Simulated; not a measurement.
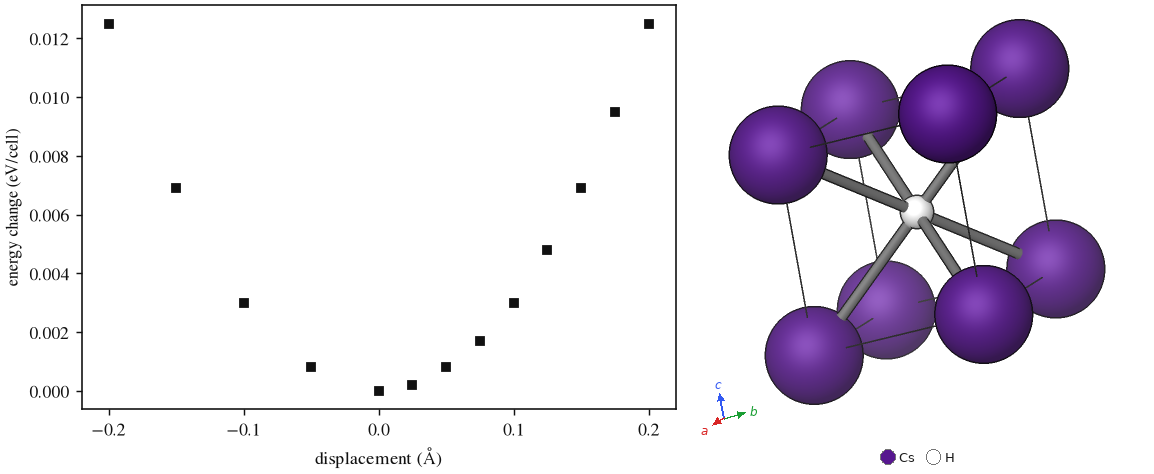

The plot gives the computed energy change against displacement for CsH, space group Fm-3m (No. 225). The cell is drawn beside the plot.

Structure:
```yaml
crystal:
  lattice:
    - [0.00000, 3.18800, 3.18800]
    - [3.18800, 0.00000, 3.18800]
    - [3.18800, 3.18800, 0.00000]
  atoms:
    - { symbol: Cs, position: [0.00000, 0.00000, 0.00000] }
    - { symbol: H, position: [0.50000, 0.50000, 0.50000] }
```

How it was computed, with an electronic-structure code: all atoms of one element of a crystal moved along a line, all else fixed, by plane-wave density functional theory with PAW datasets, free energies less that of the undisturbed cell, pressure positive in compression; scalar-relativistic. Level: r2SCAN, no spin polarisation.

- wave cutoff: 500 eV
- k mesh: 6×6×6
- occupations: Gaussian
- smearing width: 0.05 eV
- k shift: (0, 0, 0) (mesh steps)
- start: as given
- moved element: Cs
- direction: (0, 0, 1) (Cartesian unit vector)

The points at displacement −0.15, −0.05, 0.1 and 0.2 follow from computed ones by symmetry.

From this curve and the settings, what does the calculation give for the force along the direction (sum over moved atoms), pressure and gap on the k mesh at the same points?

The force along the direction (sum over moved atoms) falls from 0.1310 eV/Å at displacement −0.200 Å to −0.1310 eV/Å at 0.200 Å, and changes sign near 0.000 Å. The pressure goes from 0.104 GPa at displacement −0.200 Å to 0.104 GPa at 0.200 Å, not monotonically, with a low of 0.015 GPa at 0.000 Å. The gap on the k mesh stays open and runs from 2.713 eV at displacement −0.200 Å to 2.713 eV at 0.200 Å, with its least value, 2.681 eV, at 0.000 Å.

```tsv
displacement (Å)	force along the direction (sum over moved atoms) (eV/Å)	pressure (GPa)	gap on the k mesh (eV)
-0.200	0.1310	0.104	2.713
-0.150	0.0945	0.064	2.699
-0.100	0.0613	0.037	2.689
-0.050	0.0301	0.020	2.683
0.000	0.0000	0.015	2.681
0.025	-0.0150	0.016	2.681
0.050	-0.0301	0.020	2.683
0.075	-0.0455	0.027	2.685
0.100	-0.0613	0.037	2.689
0.125	-0.0776	0.049	2.693
0.150	-0.0945	0.064	2.699
0.175	-0.1123	0.083	2.705
0.200	-0.1310	0.104	2.713
```

Note: reference crystal is not relaxed.

Run times: 8 of the runs behind this (r2SCAN single point; inputs of 2 atoms) needed 5.9 to 8 s of wall time each (median 6.4 s), on one thread of Arm Neoverse V1. Launch command: `dft run input.yaml --threads 1 --pin off --max-ram 2560MiB --backend cpu --events-out ev --progress --plain --runs-dir out`. The hosts were shared with other jobs. The program was a development build.
